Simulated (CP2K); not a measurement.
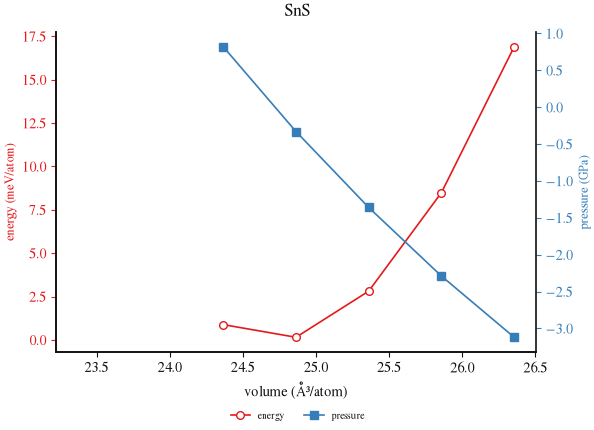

The plot gives the computed energy and pressure against volume for SnS, space group Cmcm (No. 63).

Cell as given: a = 6.103 Å, b = 6.103 Å, c = 4.177 Å, α = 90.00°, β = 90.00°, γ = 140.27°; 4 atoms.

How it was computed, with CP2K 2026.2: DFT in Gaussian orbitals with a plane-wave density, no spin polarisation; energies at scaled volumes of the given cell, shape and fractions fixed, counted from the fit's minimum, third-order Birch-Murnaghan fit. Level: PBE.

k mesh 7×7×7; occupations Fermi–Dirac; smearing width 0.05 eV; potentials GTH PBE with UZH TZVP basis; density cutoff 6123 eV; program settings ngrids 4, basis sets Sn TZVP-MOLOPT-PBE-GTH-q4, basis sets S TZVP-MOLOPT-PBE-GTH-q6, cutoff ry 450 Ry, rel cutoff ry 60 Ry.

The points at volume 23.37 Å³/atom and 23.87 Å³/atom are left out of the plot. What values does the calculation give there?

```csv
volume (Å³/atom),energy (meV/atom),pressure (GPa)
23.37,14.01,3.51
23.87,5.36,2.09
```

Keep in mind: shape and atomic fractions are frozen while scaling, which makes layered, chain and framework solids too stiff.

Timing: the PBE equation of state behind this (4 atoms in its input) took 2.7 min (wall time) on one thread of Arm Neoverse V2. The host was shared with other jobs, which can slow a run.
